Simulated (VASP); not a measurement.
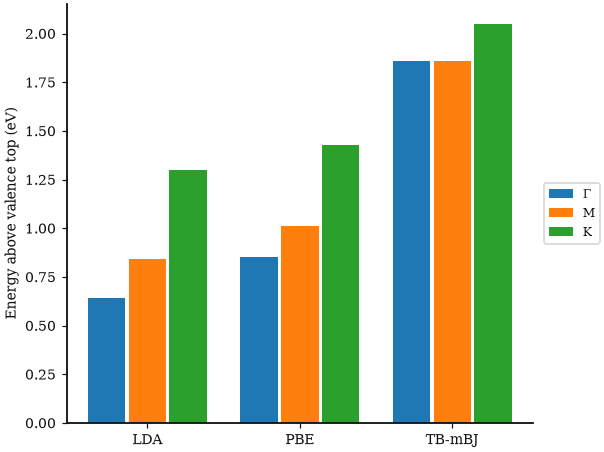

Lowest conduction level at each named k point, counted from the valence-band top at Γ, by several methods on one cell of GaSe, space group P6_3/mmc (No. 194), 8 atoms in the cell; a = 3.771 Å, c = 15.967 Å (hexagonal axes). All runs are without spin-orbit coupling and carry no moments.

Q: Does TB-mBJ shift these levels rigidly from PBE?

A: The shifts are +1.01 eV at Γ, +0.85 eV at M and +0.62 eV at K: a spread of 0.39 eV on a mean of 0.83 eV, so one shift doesn't describe them.

Q: How do the methods rank at Γ?

A: From low to high: LDA 0.64, PBE 0.85, TB-mBJ 1.86 eV.

```
method  program  Γ (eV)  M (eV)  K (eV)
   LDA     VASP    0.64    0.84    1.30
   PBE     VASP    0.85    1.01    1.43
TB-mBJ     VASP    1.86    1.86    2.05
```

Settings. LDA: VASP PAW LDA potentials, release 64 (Ga_d, Se), 12×12×2 k mesh, 520 eV cutoff, Gaussian smearing of 0.03 eV (VASP 6.6.1). PBE: VASP PAW PBE potentials, release 64 (Ga_d, Se), 12×12×3 k mesh, 520 eV cutoff, Gaussian smearing of 0.03 eV (VASP). TB-mBJ: VASP PAW PBE potentials, release 64 (Ga_d, Se), 12×12×2 k mesh, 520 eV cutoff, Gaussian smearing of 0.03 eV (VASP 6.6.1).

Spin-orbit coupling is left out, which matters for Se. The cell was derived from a database entry in an earlier step, so it needn't be the measured one. LDA, GGA and most meta-GGA functionals understate gaps. TB-mBJ: the PAW data sets were made with another functional. TB-mBJ: this is a model potential built to give gaps, with no total energy.

Timing: 3 timed runs behind this (inputs of 8 atoms) took 4.7 to 26 min of wall time each, on 4 MPI ranks of Intel Xeon Platinum 8375C (Ice Lake). Of these: LDA band structure, 4.7 min; TB-mBJ band structure, 8.1 min. Launch command: `mpirun -np 4 vasp_std > vasp.out`. Each time covers all that its run computed. The hosts were shared, so the times are rough.
